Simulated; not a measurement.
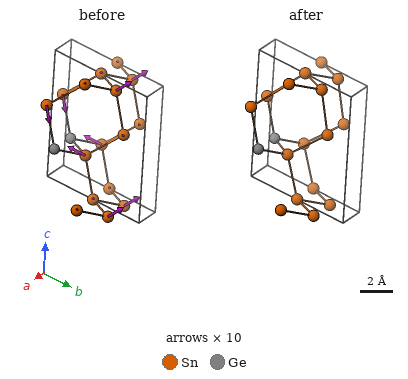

The structure of solid Sn5Ge (set up in Imm2) before (left) and after (right) a relaxation, at one scale. The purple arrows give the displacements, 10 times their true length.

A ball-and-stick model of the cell of the calculation, repeated 2 × 1 × 1 with one cell outlined, seen slightly off an axis.

Case: 5 of 6 Ge sites taken by Sn, cell and atoms relaxed.

These are results of DFT PBE, scalar-relativistic, plane waves, PAW, not measurements.

Input
```yaml
crystal:
  lattice:
    - [0.0, 3.2543445183, -3.2543445183]
    - [-6.5086890367, 0.0, 0.0]
    - [3.2543445183, 3.2543445183, 6.5086890367]
  atoms:
    - { symbol: Sn, position: [0.3333333333, 0.8333333333, 0.6666666667] }
    - { symbol: Sn, position: [1.0, 0.5, 1.0] }
    - { symbol: Ge, position: [0.6666666667, 0.1666666667, 0.3333333333] }
    - { symbol: Sn, position: [0.5, 0.75, 0.0] }
    - { symbol: Sn, position: [0.1666666667, 0.4166666667, 0.3333333333] }
    - { symbol: Sn, position: [0.8333333333, 0.0833333333, 0.6666666667] }
basis:
  ecutwfc: 420
kpoints:
  mp_grid: { grid: [8, 8, 8] }
hamiltonian:
  xc: pbe
scf:
  occupations: { method: gaussian, width: 0.1 }
output:
  forces: true
  stress: true
  eigenvalues: true
relax:
  adjacent_minimum: "off"
  f_tol: 0.015
  max_steps: 60
  cell: { stress_tol: 0.15 }
```

Launched with:
```bash
dft run input.yaml --threads 1 --pin off --max-ram 2560MiB --backend cpu --events-out ev --progress --plain --runs-dir out
```

Question: What changed between the two?

Answer: The energy falls by 0.169 eV per cell of the calculation in 3 accepted moves (4 points after the start). The largest force component goes from 0.94 to 0.0036 eV/Å. Pressure: 0.37 GPa at the start and −0.04 GPa at the end. The SCF was repeated once at an unchanged geometry on a basis and grid sized afresh for the cell, which shifted the energy by less than 0.05 meV per cell of the calculation at most. The largest move relative to the cell is that of Sn5, 0.13 Å along −b. Ge stays in place. The volume changes by +0.1 %, with a 4.602 → 4.600 Å (0.0 %), b 6.509 → 6.515 Å (+0.1 %), c 7.971 → 7.975 Å (0.0 %). Among the contacts that change: Ge3–Sn4 2.818 → 2.699 Å, Ge3–Sn5 2.818 → 2.743 Å, Sn1–Sn4 2.818 → 2.879 Å, Sn1–Sn6 2.818 → 2.863 Å. Among the angles between lasting bonds that change: Sn5–Ge3–Sn5 109.5° → 114.0°, Ge3–Sn5–Ge3 109.5° → 114.0°, Sn1–Sn5–Sn2 109.5° → 105.0°. The space group stays Imm2 (No. 44).

Time and hardware: the PBE cell relaxation behind this (6 atoms in its input) took 4 min of wall time on one thread of Intel Xeon 6975P-C (Granite Rapids), with a peak memory of 0.97 GiB. The host was shared, so the time is rough. The program was a development build.
